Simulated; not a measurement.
The structure in question:

```cif
data_structure
_symmetry_space_group_name_H-M 'P 1'
_symmetry_Int_Tables_number 1
_cell_length_a 3.1789
_cell_length_b 3.1789
_cell_length_c 13.1425
_cell_angle_alpha 90.000
_cell_angle_beta 90.000
_cell_angle_gamma 120.000
_cell_volume 115.02
loop_
_atom_site_label
_atom_site_type_symbol
_atom_site_fract_x
_atom_site_fract_y
_atom_site_fract_z
_atom_site_occupancy
W1 W 0.33333 0.66667 0.75000 1
W2 W 0.66667 0.33333 0.25000 1
S1 S 0.33333 0.66667 0.13037 1
S2 S 0.66667 0.33333 0.63037 1
S3 S 0.33333 0.66667 0.36963 1
S4 S 0.66667 0.33333 0.86963 1
```

Say what kind of structure these coordinates give.

The formula is WS₂. It belongs to space group P6_3/mmc (No. 194) and has a primitive hexagonal lattice. Among the common structure types it is 2H molybdenite (MoS₂) type. In the cell are 2 W, 4 S, which makes 2 formula units. The polyhedra are WS6 trigonal prisms; they share edges. W bonds to six S in a trigonal prismatic arrangement at 2.42 Å. S is linked to three W in a trigonal pyramidal arrangement at 2.42 Å. Some metal-metal contacts may not be counted. The contacts within bonding distance build WS2 layers parallel to (001).

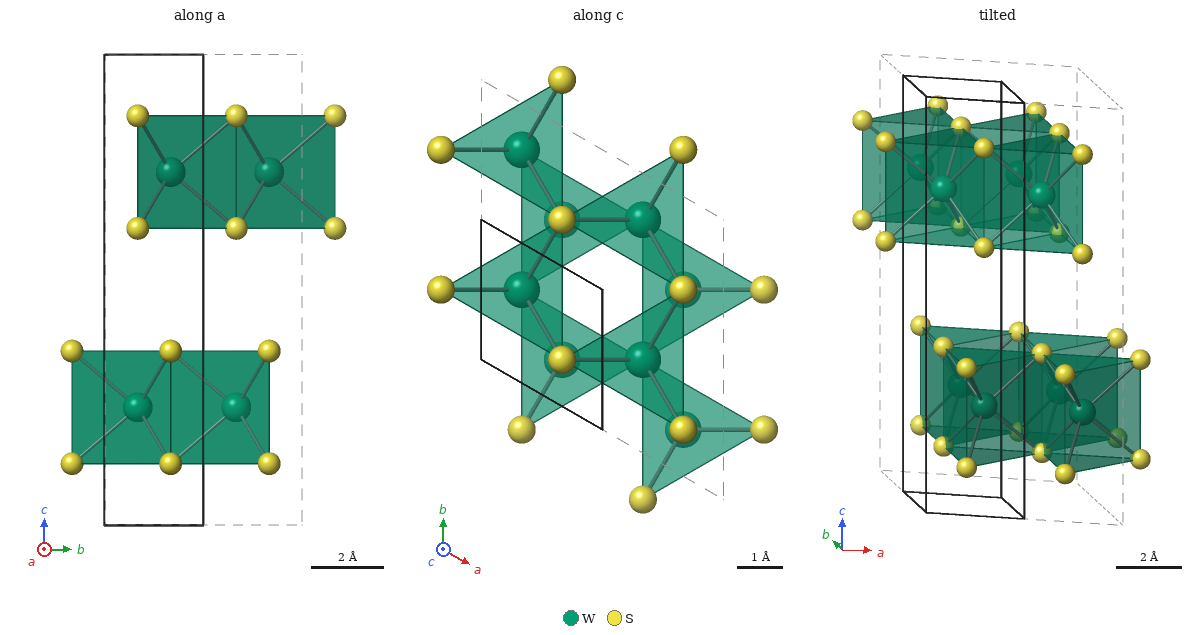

Drawn in the polyhedral manner and seen along the a axis, along the c axis and slightly off an axis. The solid box is one conventional unit cell, and 2×2×1 cells are shown. A few atoms beyond the faces are included.

Provenance: a structure listed in the Materials Project. It was relaxed at fixed volume with the program, DFT PBE+D3(BJ), scalar-relativistic, plane waves, PAW.

Run time: a run of the PBE+D3(BJ) fixed-volume relaxation behind this (6 atoms in its input) took 55 s on one thread of Arm Neoverse V2, with a peak memory of 0.46 GiB. The command was `dft run input.yaml --threads 1 --pin off --max-ram 2560MiB --backend cpu --events-out ev --progress --plain --runs-dir out`. The host was shared with other jobs. The program was a development build.
